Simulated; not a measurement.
# Energy of CaF₂ along a shift of atoms along one path

System: CaF₂ (Immm, 3 atoms in the cell).
Method: DFT PBE, scalar-relativistic, plane waves, PAW, no spin polarisation.

The 6 runs differ only in the geometry, by a shift of atoms along one path in a fixed cell. The shift s is measured from run 4: F2 moves along the Cartesian direction (0.00, 1.00, 0.00), and F3 with it in fixed proportion. The structure derives from an entry of the Crystallography Open Database.

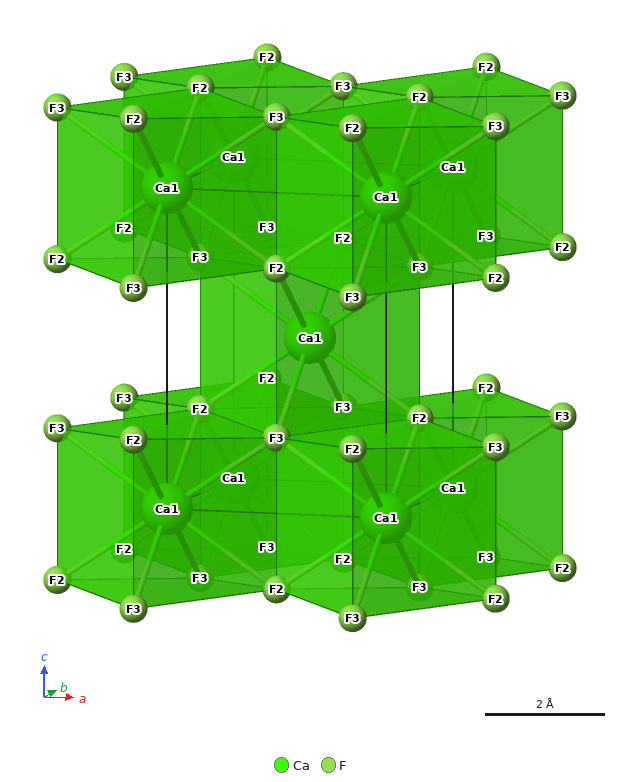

Figure 1. The structure of run 4 (polyhedral view of the cell 2 times as large as that of the calculation, set on its symmetry axes, seen at an oblique angle; polyhedra are completed across the faces of the cell; atoms are numbered from 1 in the order of the input). An atom can appear more than once, as a periodic image.

### Input of run 4
```yaml
crystal:
  lattice:
    - [0.0, 2.73125, 2.73125]
    - [2.73125, 0.0, 2.73125]
    - [2.73125, 2.73125, 0.0]
  atoms:
    - { symbol: Ca, position: [0.0, 0.0, 0.0] }
    - { symbol: F, position: [0.2637299771, 0.2362700229, 0.2637299771] }
    - { symbol: F, position: [0.7362700229, 0.7637299771, 0.7362700229] }
basis:
  ecutwfc: 420
kpoints:
  mp_grid: { grid: [8, 8, 8] }
hamiltonian:
  xc: pbe
scf:
  occupations: { method: gaussian, width: 0.05 }
output:
  forces: true
  stress: true
  eigenvalues: true
```

Command:
```bash
dft run input.yaml --threads 2 --pin off --max-ram 5120MiB --backend cpu --events-out ev --progress --plain --runs-dir out
```

Run 2 differs from it as follows:
```diff
-    - { symbol: F, position: [0.2637299771, 0.2362700229, 0.2637299771] }
-    - { symbol: F, position: [0.7362700229, 0.7637299771, 0.7362700229] }
+    - { symbol: F, position: [0.2316933638, 0.2683066362, 0.2316933638] }
+    - { symbol: F, position: [0.7683066362, 0.7316933638, 0.7683066362] }
```

### Results, with one run withheld

```csv
run,shift s of F2 (Å),"free energy per atom, from the lowest run given (meV)",pressure (GPa),gap on the mesh (eV),force along the path (eV/Å)
1,−0.2750,97.52,5.07,6.81,3.392
2,−0.1750,?,?,?,?
3,−0.0250,0.00,2.35,7.27,−0.717
4,0.0000,7.52,2.56,7.23,−1.090
5,0.0750,49.97,3.76,7.02,−2.350
6,0.1000,71.58,4.36,6.92,−2.844
```

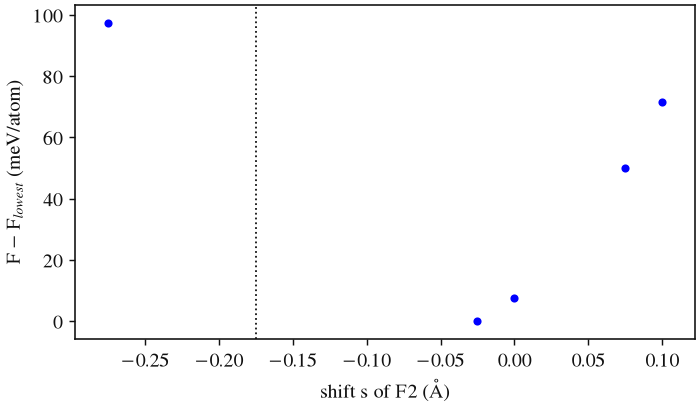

Figure 2. Free energy per atom of the runs given; the dotted line marks run 2.

What should run 2 give?

A cubic polynomial in the coordinate, fitted to the 5 runs given, misses them by at most 0.14 meV per atom. With x = s + 0.0250, it reads F = 0.091164 + 224.35 x + 2669.8 x² + 854.29 x³ (meV per atom). At run 2 it gives 23.63 meV per atom, and the run itself gives 18.22. The slope of the fit gives a force −dF/ds of 1.557 eV/Å along the path (summed over the atoms that move), and the printed forces give 1.482 eV/Å. The fit has its minimum at s = −0.0679 Å. The fit misses that run by 5.41 meV per atom. The gap on the mesh lies between 6.81 eV (run 1) and 7.27 eV (run 3); run 2 has 7.18 eV. These are gaps of this functional on this mesh, which can miss the band edges; they aren't the measured gap.

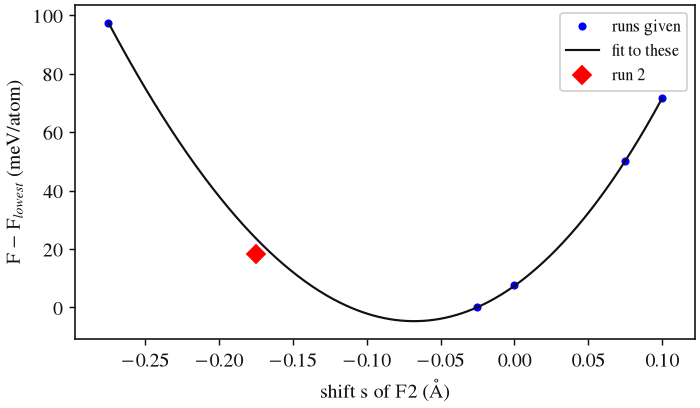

Figure 3. The fit and the withheld run.

### Output, shortened to warnings, some set-up lines, iterations and results (run 2)
```
Basis set: ecut = 420 eV, 821 PW (Γ), exchange–correlation on 54×54×54 points (8 copies of the dense FFT grid, shifted against one another)
Symmetry: 8 space group operations
k-points: 95 of 512
Initial density: superposition of atomic densities (neutral atoms: chi_scale 0, normalization atom), corrected by the library's trained network
[...]
SCF iter   1: F=—  HF=-3439.730934 eV  |F-HF|=—  |Δ(HF+E_count)|=         —  Δρ=1.02e-3  dr2=2.86e-4  ethr=1.77e-3  ⟨swp⟩=6.7  Hψ=9536  notcnv=0
SCF iter   2: F=—  HF=-3439.731261 eV  |F-HF|=—  |Δ(HF+E_count)|=   3.26e-4  Δρ=1.25e-3  dr2=4.47e-4  ethr=1.19e-6  ⟨swp⟩=2.1  Hψ=3425  notcnv=0
SCF iter   3: F=—  HF=-3439.731177 eV  |F-HF|=—  |Δ(HF+E_count)|=   8.43e-5  Δρ=3.91e-4  dr2=4.74e-5  ethr=1.19e-6  ⟨swp⟩=2.0  Hψ=2089  notcnv=0
SCF iter   4: F=—  HF=-3439.731119 eV  |F-HF|=—  |Δ(HF+E_count)|=   5.78e-5  Δρ=6.16e-5  dr2=6.92e-7  ethr=1.97e-7  ⟨swp⟩=2.3  Hψ=2390  notcnv=0
SCF iter   5: F=—  HF=-3439.731123 eV  |F-HF|=—  |Δ(HF+E_count)|=   3.75e-6  Δρ=3.09e-5  dr2=2.98e-7  ethr=2.88e-9  ⟨swp⟩=2.0  Hψ=2565  notcnv=0
SCF iter   6: F=-3439.731122 eV  HF=-3439.731122 eV  |F-HF|=8.29e-8  |Δ(HF+E_count)|=   5.61e-8  Δρ=1.65e-5  dr2=9.28e-8  ethr=4.17e-10  ⟨swp⟩=2.5  Hψ=5097  notcnv=0
SCF 1 converged in 6 iterations: F = -3439.731122 eV  dr2 = 9.28e-8
SCF converged after 6 iterations
Free energy (F): -3439.731122 eV
Harris-Foulkes:  -3439.731122 eV  (|F-HF|=8.29e-8)
Internal energy: -3439.731122 eV  (E = F + TS)
E sigma→0 (E₀):  -3439.731122 eV
Fermi energy:    6.977874 eV
--- Per-component energies (eV) ---
  E_band       = -186.255299
  E_kinetic    = 694.252149
  E_local      = -1794.323387  (includes V_loc(G=0)·N_el)
  E_nonlocal   = 210.178604
  E_hartree    = 639.619413
  E_xc         = -299.104148
  E_vxc        = -378.690560  (∫ρ·V_xc dr)
  E_paw        = -1259.624534  (= ΣΔE_a)
  E_vpaw       = -196.906641  (= ΣTr[D̂ρ^β])
  E_aug_tail   = 0.004117  (compensation charges beyond the density's cutoff)
  E_ewald      = -1630.733336
  E_smearing   = -0.000000  (= −TS)
  E_closure    = 0.000000  (closes the sum)
  Σ components = -3439.731122   (vs F -3439.731122, Δ=0.00e0)
--- Forces (eV/Å), atoms counted from 1 ---
  atom   1  Ca    -0.00000000     0.00000000    -0.00000000
  atom   2  F      0.00000000     0.74105458    -0.00000000
  atom   3  F      0.00000000    -0.74105458    -0.00000000
  max |Σ_I F_I| component: 1.21e-17 eV/Å
--- Stress (GPa, compression-positive) ---
        2.496916       0.000000       2.022093
        0.000000       3.606221       0.000000
        2.022093       0.000000       2.496916
  P = ⅓ Tr σ = 2.8667 GPa (28.667 kbar)
```

Time and hardware: 6 timed runs behind this (PBE single point; inputs of 3 atoms) needed 0.79 to 0.85 s of wall time each (median 0.82 s), on 2 threads of Intel Xeon 6975P-C (Granite Rapids). The hosts were shared, and the program was a development build.
